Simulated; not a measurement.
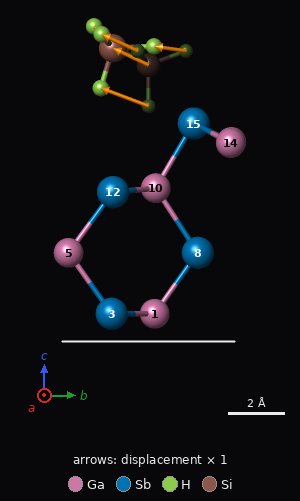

A constrained relaxation of a slab of composition Ga$_{8}$SiSb$_{8}$H$_{4}$ (cut from the F-43m phase). The starting structure is drawn faded, the final one solid; orange arrows show the displacements, at their true length.

The picture is a ball-and-stick view of the cell of the calculation, outlined in the plane, without the vacuum (origin shifted), seen along the a axis.

Case: 1 SiH4 a cell, upright, over a hollow Sb-Ga-Sb site. The slab is the (1 1 0) face of GaSb with SiH4 on it. 8 atoms are held fixed.

Theory: DFT PBE, scalar-relativistic, plane waves, PAW.

Input
```yaml
crystal:
  lattice:
    - [8.7876985899, 0.0, 0.0]
    - [0.0, 6.2138412639, 0.0]
    - [0.0, 0.0, 26.5769739424]
  atoms:
    - { symbol: Ga, position: [0.25, 0.5, 0.3010124485] }
    - { symbol: Ga, position: [0.75, 0.5, 0.3010124485] }
    - { symbol: Sb, position: [0.5, 0.25, 0.3010124485] }
    - { symbol: Sb, position: [0.0, 0.25, 0.3010124485] }
    - { symbol: Ga, position: [0.5, 0.0, 0.3836751569] }
    - { symbol: Ga, position: [0.0, 0.0, 0.3836751569] }
    - { symbol: Sb, position: [0.75, 0.75, 0.3836751569] }
    - { symbol: Sb, position: [0.25, 0.75, 0.3836751569] }
    - { symbol: Ga, position: [0.75, 0.5059645, 0.4715516668] }
    - { symbol: Ga, position: [0.25, 0.5059645, 0.4715516668] }
    - { symbol: Sb, position: [0.0, 0.2571877586, 0.46620664] }
    - { symbol: Sb, position: [0.5, 0.2571877586, 0.46620664] }
    - { symbol: Ga, position: [0.0, -0.0600132839, 0.5328478465] }
    - { symbol: Ga, position: [0.5, -0.0600132839, 0.5328478465] }
    - { symbol: Sb, position: [0.25, 0.7258410209, 0.5594153608] }
    - { symbol: Sb, position: [0.75, 0.7258410209, 0.5594153608] }
    - { symbol: H, position: [0.0, 0.463889586, 0.5827438256] }
    - { symbol: Si, position: [0.0, 0.463889586, 0.6384311286] }
    - { symbol: H, position: [0.152201449, 0.4025396948, 0.6574776912] }
    - { symbol: H, position: [-0.0385345098, 0.6809597293, 0.6574776912] }
    - { symbol: H, position: [-0.1136591595, 0.3081575888, 0.6574776912] }
basis:
  ecutwfc: 420
kpoints:
  mp_grid: { grid: [2, 3, 1] }
hamiltonian:
  xc: pbe
scf:
  occupations: { method: gaussian, width: 0.1 }
output:
  forces: true
  eigenvalues: true
  write_density: true
  write_potential: true
  elf: true
  volumetric_format: npy
relax:
  adjacent_minimum: "off"
  f_tol: 0.04
  max_steps: 100
  constraints: [{ sites: [0, 1, 2, 3, 4, 5, 6, 7] }]
efield:
  axis: 3
  dipole_correction: true
  ramp_width: 0.04
```

Command:
```bash
dft run input.yaml --threads 4 --pin off --max-ram 10240MiB --backend cpu --events-out ev --progress --plain --runs-dir out
```

What did the optimiser do to the structure, and how much energy did it gain?

The largest move is that of H17, 1.84 Å at 69° to the normal (+c side). By element the largest moves are H 1.84 Å, Si 1.43 Å, Ga 0.05 Å, Sb 0.01 Å. The cell stays as it was. Near-neighbour distances that change, for instance: H17–Si18 1.480 → 1.508 Å, Si18–H19 1.480 → 1.491 Å, Ga13–Sb15 2.664 → 2.672 Å, Sb11–Ga13 2.650 → 2.655 Å. Over 12 accepted moves (13 points after the start) the energy falls by 0.292 eV per cell of the calculation. Largest force component left free by the constraints: 0.35 eV/Å at the start, 0.027 eV/Å at the end. 1 step only repeated the SCF at the same geometry.

Limits of the set-up: the periodic images lie only 6.2 Å apart, so the values are limited by the cell's size.

Time and hardware: the PBE relaxation behind this (21 atoms in its input) needed 11 min of wall time on 4 threads of Arm Neoverse V1, with a peak memory of 3.2 GiB. The host was shared, and the program was a development build.
